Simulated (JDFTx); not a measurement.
# Al: geometry relaxation (part 2 of 2)

Al (Im-3m, 1 atom in the cell); Kohn-Sham DFT of a periodic cell, SCAN, SG15-PBE-1.2, no spin polarisation (JDFTx 1.7.0 (patched build)); cutoff 1088.45 eV, 6×6×6 k-mesh, fermi-dirac of 0.05 eV. The structure derives from a Materials Project entry.

Geometry of the input (Å; fractional positions):
```
-1.5912  1.5912  1.5912
1.5912  -1.5912  1.5912
1.5912  1.5912  -1.5912
Al 0.0000  0.0000  0.0000
```

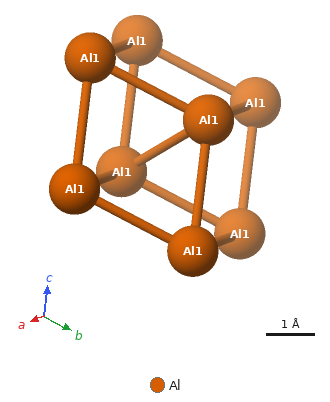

The geometry at step 3 of the log (ball-and-stick view of the cell of the calculation, seen slightly off an axis; atoms are numbered from 1 in the order of the input).

**Log, continued**
```
-------- Electronic minimization -----------
Will mix electronic and kinetic density at each iteration.
	FillingsUpdate:  mu: +0.415678723  nElectrons: 11.000000
	FillingsUpdate:  mu: +0.400412511  nElectrons: 11.000000
SCF: Cycle:  0   F: -69.226354289064489   dF: -1.131e-02   |Residual|: 5.592e-01   |deigs|: 9.230e-04
	FillingsUpdate:  mu: +0.398562043  nElectrons: 11.000000
SCF: Cycle:  1   F: -69.226565749388669   dF: -2.115e-04   |Residual|: 2.542e-01   |deigs|: 1.653e-02
	FillingsUpdate:  mu: +0.399161657  nElectrons: 11.000000
SCF: Cycle:  2   F: -69.226856030717272   dF: -2.903e-04   |Residual|: 2.467e-02   |deigs|: 1.217e-02
	FillingsUpdate:  mu: +0.400436292  nElectrons: 11.000000
SCF: Cycle:  3   F: -69.227157895056550   dF: -3.019e-04   |Residual|: 1.350e-02   |deigs|: 3.259e-03
	FillingsUpdate:  mu: +0.400464519  nElectrons: 11.000000
SCF: Cycle:  4   F: -69.227170596625456   dF: -1.270e-05   |Residual|: 6.909e-03   |deigs|: 1.611e-03
	FillingsUpdate:  mu: +0.400434865  nElectrons: 11.000000
SCF: Cycle:  5   F: -69.227171802868469   dF: -1.206e-06   |Residual|: 6.040e-04   |deigs|: 2.934e-04
	FillingsUpdate:  mu: +0.400409569  nElectrons: 11.000000
SCF: Cycle:  6   F: -69.227172301997783   dF: -4.991e-07   |Residual|: 3.509e-04   |deigs|: 2.051e-04
	FillingsUpdate:  mu: +0.400402257  nElectrons: 11.000000
SCF: Cycle:  7   F: -69.227172351121695   dF: -4.912e-08   |Residual|: 9.485e-05   |deigs|: 5.260e-05
	FillingsUpdate:  mu: +0.400399913  nElectrons: 11.000000
SCF: Cycle:  8   F: -69.227172361885167   dF: -1.076e-08   |Residual|: 6.321e-05   |deigs|: 2.405e-05
	FillingsUpdate:  mu: +0.400399240  nElectrons: 11.000000
SCF: Cycle:  9   F: -69.227172362641227   dF: -7.561e-10   |Residual|: 1.731e-05   |deigs|: 6.355e-06
	FillingsUpdate:  mu: +0.400398871  nElectrons: 11.000000
SCF: Cycle: 10   F: -69.227172362739054   dF: -9.783e-11   |Residual|: 3.347e-06   |deigs|: 3.496e-06
SCF: Converged (|Delta E|<1.000000e-09 for 2 iters).

Setting wave functions to eigenvectors of Hamiltonian
# Lattice vectors:
R =
[     -3.04625      3.04625      3.04625  ]
[      3.04625     -3.04625      3.04625  ]
[      3.04625      3.04625     -3.04625  ]
unit cell volume = 113.072

# Strain tensor in Cartesian coordinates:
[    0.0130627            0            0  ]
[            0    0.0130627            0  ]
[            0            0    0.0130627  ]

# Stress tensor in Cartesian coordinates [Eh/a0^3]:
[ -2.16809e-05            0            0  ]
[            0 -2.16809e-05            0  ]
[            0            0 -2.16809e-05  ]

# Ionic positions in lattice coordinates:
ion Al   0.000000000000000   0.000000000000000   0.000000000000000 1

# Forces in Cartesian coordinates:
force Al  -0.000000000000000   0.000000000000000   0.000000000000000 1

# Energy components:
   Eewald =      -36.1385096580200695
       EH =       17.3363267842314386
     Eloc =      -56.9408664216821094
      Enl =      -15.1214481280330215
      Exc =       -7.8497239475831764
       KE =       29.4872028555300467
-------------------------------------
     Etot =      -69.2270185155568925
       TS =        0.0001538471821553
-------------------------------------
        F =      -69.2271723627390543

LatticeMinimize: Iter:   2  F: -69.227172362739054  |grad|_K:  8.896e-04  alpha:  1.000e+00  linmin: -1.000e+00

-------- Electronic minimization -----------
Will mix electronic and kinetic density at each iteration.
	FillingsUpdate:  mu: +0.400398871  nElectrons: 11.000000
	FillingsUpdate:  mu: +0.397103081  nElectrons: 11.000000
SCF: Cycle:  0   F: -69.227143159211465   dF: -5.516e-04   |Residual|: 1.245e-01   |deigs|: 4.520e-05
	FillingsUpdate:  mu: +0.396796102  nElectrons: 11.000000
SCF: Cycle:  1   F: -69.227141739876714   dF: +1.419e-06   |Residual|: 5.724e-02   |deigs|: 3.640e-03
	FillingsUpdate:  mu: +0.396944561  nElectrons: 11.000000
SCF: Cycle:  2   F: -69.227169777782706   dF: -2.804e-05   |Residual|: 6.138e-03   |deigs|: 2.761e-03
	FillingsUpdate:  mu: +0.397057407  nElectrons: 11.000000
SCF: Cycle:  3   F: -69.227180956375094   dF: -1.118e-05   |Residual|: 3.136e-03   |deigs|: 3.821e-04
	FillingsUpdate:  mu: +0.397095400  nElectrons: 11.000000
SCF: Cycle:  4   F: -69.227182872955964   dF: -1.917e-06   |Residual|: 7.256e-04   |deigs|: 2.793e-04
	FillingsUpdate:  mu: +0.397087180  nElectrons: 11.000000
SCF: Cycle:  5   F: -69.227182948724689   dF: -7.577e-08   |Residual|: 2.039e-04   |deigs|: 5.881e-05
	FillingsUpdate:  mu: +0.397081714  nElectrons: 11.000000
SCF: Cycle:  6   F: -69.227182968351769   dF: -1.963e-08   |Residual|: 3.015e-05   |deigs|: 3.796e-05
	FillingsUpdate:  mu: +0.397079674  nElectrons: 11.000000
SCF: Cycle:  7   F: -69.227182970843259   dF: -2.491e-09   |Residual|: 4.557e-05   |deigs|: 1.391e-05
	FillingsUpdate:  mu: +0.397079853  nElectrons: 11.000000
SCF: Cycle:  8   F: -69.227182971096383   dF: -2.531e-10   |Residual|: 7.296e-06   |deigs|: 2.888e-06
	FillingsUpdate:  mu: +0.397079540  nElectrons: 11.000000
SCF: Cycle:  9   F: -69.227182971138078   dF: -4.169e-11   |Residual|: 1.890e-06   |deigs|: 2.292e-06
SCF: Converged (|Delta E|<1.000000e-09 for 2 iters).

Setting wave functions to eigenvectors of Hamiltonian
# Lattice vectors:
R =
[     -3.05364      3.05364      3.05364  ]
[      3.05364     -3.05364      3.05364  ]
[      3.05364      3.05364     -3.05364  ]
unit cell volume = 113.897

# Strain tensor in Cartesian coordinates:
[    0.0155198            0            0  ]
[            0    0.0155198            0  ]
[            0            0    0.0155198  ]

# Stress tensor in Cartesian coordinates [Eh/a0^3]:
[ -4.18906e-06            0            0  ]
[            0 -4.18906e-06            0  ]
[            0            0 -4.18906e-06  ]

# Ionic positions in lattice coordinates:
ion Al   0.000000000000000   0.000000000000000   0.000000000000000 1

# Forces in Cartesian coordinates:
force Al  -0.000000000000000   0.000000000000000   0.000000000000000 1

# Energy components:
   Eewald =      -36.0510699742410026
       EH =       17.3834446574332304
     Eloc =      -57.0721275600968738
      Enl =      -15.1195550253215405
      Exc =       -7.8476184753178204
       KE =       29.4798972545839781
-------------------------------------
     Etot =      -69.2270291229600332
       TS =        0.0001538481780412
-------------------------------------
        F =      -69.2271829711380775

LatticeMinimize: Iter:   3  F: -69.227182971138078  |grad|_K:  1.731e-04  alpha:  1.000e+00  linmin: -1.000e+00

-------- Electronic minimization -----------
Will mix electronic and kinetic density at each iteration.
	FillingsUpdate:  mu: +0.397079540  nElectrons: 11.000000
	FillingsUpdate:  mu: +0.396388292  nElectrons: 11.000000
SCF: Cycle:  0   F: -69.227181496567056   dF: -2.438e-05   |Residual|: 2.626e-02   |deigs|: 1.985e-05
	FillingsUpdate:  mu: +0.396333211  nElectrons: 11.000000
SCF: Cycle:  1   F: -69.227181551821275   dF: -5.525e-08   |Residual|: 1.221e-02   |deigs|: 7.642e-04
	FillingsUpdate:  mu: +0.396359125  nElectrons: 11.000000
[... 4 further cycles ...]
SCF: Cycle:  6   F: -69.227183382025530   dF: -8.352e-10   |Residual|: 8.865e-06   |deigs|: 6.423e-06
	FillingsUpdate:  mu: +0.396383291  nElectrons: 11.000000
SCF: Cycle:  7   F: -69.227183382162323   dF: -1.368e-10   |Residual|: 1.133e-05   |deigs|: 3.439e-06
SCF: Converged (|Delta E|<1.000000e-09 for 2 iters).

Setting wave functions to eigenvectors of Hamiltonian
# Lattice vectors:
R =
[     -3.05519      3.05519      3.05519  ]
[      3.05519     -3.05519      3.05519  ]
[      3.05519      3.05519     -3.05519  ]
unit cell volume = 114.071

# Strain tensor in Cartesian coordinates:
[    0.0160379            0            0  ]
[            0    0.0160379            0  ]
[            0            0    0.0160379  ]

# Stress tensor in Cartesian coordinates [Eh/a0^3]:
[ -6.14515e-07            0            0  ]
[            0 -6.14515e-07            0  ]
[            0            0 -6.14515e-07  ]

# Ionic positions in lattice coordinates:
ion Al   0.000000000000000   0.000000000000000   0.000000000000000 1

# Forces in Cartesian coordinates:
force Al  -0.000000000000000   0.000000000000000  -0.000000000000000 1

# Energy components:
   Eewald =      -36.0326870142050311
       EH =       17.3933580960368204
     Eloc =      -57.0997300881938799
      Enl =      -15.1191574220233562
      Exc =       -7.8471762107422673
       KE =       29.4783631054058120
-------------------------------------
     Etot =      -69.2270295337218897
       TS =        0.0001538484404264
-------------------------------------
        F =      -69.2271833821623233

LatticeMinimize: Iter:   4  F: -69.227183382162323  |grad|_K:  2.544e-05  alpha:  1.000e+00  linmin: -1.000e+00

-------- Electronic minimization -----------
Will mix electronic and kinetic density at each iteration.
	FillingsUpdate:  mu: +0.396383291  nElectrons: 11.000000
	FillingsUpdate:  mu: +0.396283666  nElectrons: 11.000000
SCF: Cycle:  0   F: -69.227183329154798   dF: -4.877e-07   |Residual|: 3.665e-03   |deigs|: 1.202e-06
	FillingsUpdate:  mu: +0.396276103  nElectrons: 11.000000
SCF: Cycle:  1   F: -69.227183352327117   dF: -2.317e-08   |Residual|: 1.760e-03   |deigs|: 1.105e-04
	FillingsUpdate:  mu: +0.396279744  nElectrons: 11.000000
[... 3 further cycles ...]
SCF: Cycle:  5   F: -69.227183389185484   dF: -5.348e-11   |Residual|: 7.885e-06   |deigs|: 8.993e-06
	FillingsUpdate:  mu: +0.396282919  nElectrons: 11.000000
SCF: Cycle:  6   F: -69.227183389243820   dF: -5.834e-11   |Residual|: 2.682e-06   |deigs|: 1.997e-05
SCF: Converged (|Delta E|<1.000000e-09 for 2 iters).

Setting wave functions to eigenvectors of Hamiltonian
# Lattice vectors:
R =
[     -3.05542      3.05542      3.05542  ]
[      3.05542     -3.05542      3.05542  ]
[      3.05542      3.05542     -3.05542  ]
unit cell volume = 114.096

# Strain tensor in Cartesian coordinates:
[    0.0161127            0            0  ]
[            0    0.0161127            0  ]
[            0            0    0.0161127  ]

# Stress tensor in Cartesian coordinates [Eh/a0^3]:
[ -1.63952e-08            0            0  ]
[            0 -1.63952e-08            0  ]
[            0            0 -1.63952e-08  ]

# Ionic positions in lattice coordinates:
ion Al   0.000000000000000   0.000000000000000   0.000000000000000 1

# Forces in Cartesian coordinates:
force Al   0.000000000000000   0.000000000000000   0.000000000000000 1

# Energy components:
   Eewald =      -36.0300352622747226
       EH =       17.3947908924891550
     Eloc =      -57.1037167548116074
      Enl =      -15.1191005813931110
      Exc =       -7.8471128954204143
       KE =       29.4781450606470443
-------------------------------------
     Etot =      -69.2270295407636524
       TS =        0.0001538484801679
-------------------------------------
        F =      -69.2271833892438195

LatticeMinimize: Iter:   5  F: -69.227183389243820  |grad|_K:  6.788e-07  alpha:  1.000e+00  linmin: -1.000e+00
LatticeMinimize: Converged (|Delta F|<1.000000e-06 for 2 iters).

Dumping 'run.eigStats' ...
	eMin: -3.541351 at state 0 ( [ +0.000000 +0.000000 +0.000000 ] spin 0 )
	HOMO: +0.363163 at state 14 ( [ +0.333333 +0.500000 +0.500000 ] spin 0 )
	mu  : +0.396283
	LUMO: +0.399858 at state 12 ( [ +0.166667 +0.500000 -0.333333 ] spin 0 )
	eMax: +1.340109 at state 15 ( [ +0.500000 +0.500000 +0.500000 ] spin 0 )
	HOMO-LUMO gap: +0.036696
	Optical gap  : +0.126596 at state 14 ( [ +0.333333 +0.500000 +0.500000 ] spin 0 )
Done!
```

**Trajectory as extended XYZ (Å, eV, eV/Å), 6 frames, from step=0 to step=5**
```
1
Lattice="-1.5912 1.5912 1.5912 1.5912 -1.5912 1.5912 1.5912 1.5912 -1.5912" Properties=species:S:1:pos:R:3:forces:R:3 step=0 energy=-1883.75855
Al    0.0000    0.0000    0.0000    0.0000   0.0000   0.0000
1
Lattice="-1.5943 1.5943 1.5943 1.5943 -1.5943 1.5943 1.5943 1.5943 -1.5943" Properties=species:S:1:pos:R:3:forces:R:3 step=1 energy=-1883.76074
Al    0.0000    0.0000    0.0000    0.0000   0.0000   0.0000
1
Lattice="-1.6120 1.6120 1.6120 1.6120 -1.6120 1.6120 1.6120 1.6120 -1.6120" Properties=species:S:1:pos:R:3:forces:R:3 step=2 energy=-1883.76733
Al    0.0000    0.0000    0.0000    0.0000   0.0000   0.0000
1
Lattice="-1.6159 1.6159 1.6159 1.6159 -1.6159 1.6159 1.6159 1.6159 -1.6159" Properties=species:S:1:pos:R:3:forces:R:3 step=3 energy=-1883.76761
Al    0.0000    0.0000    0.0000    0.0000   0.0000   0.0000
1
Lattice="-1.6167 1.6167 1.6167 1.6167 -1.6167 1.6167 1.6167 1.6167 -1.6167" Properties=species:S:1:pos:R:3:forces:R:3 step=4 energy=-1883.76763
Al    0.0000    0.0000    0.0000    0.0000   0.0000   0.0000
1
Lattice="-1.6169 1.6169 1.6169 1.6169 -1.6169 1.6169 1.6169 1.6169 -1.6169" Properties=species:S:1:pos:R:3:forces:R:3 step=5 energy=-1883.76763
Al    0.0000    0.0000    0.0000    0.0000   0.0000   0.0000
```

**Results in brief**

- outcome: converged
- space group (tolerance 0.01 Å): Im-3m (229)
- electrons treated: 11
- free energy: −1883.7676 eV
- Fermi energy: 10.783 eV
- gap on the k-point mesh: none (metallic)
- pressure: 0.00 GPa
- final volume: 16.91 Å³
- largest force (length of the vector) at the end: under 0.001 eV/Å
- final cell: a = 2.800 Å, b = 2.800 Å, c = 2.800 Å, α = 109.47°, β = 109.47°, γ = 109.47°

**Notes**

Points of doubt noted for this run: coarse mesh; metagga forces on grid.

Hardware used: one thread of Intel Xeon Platinum 8375C (Ice Lake). The host was shared with other jobs.
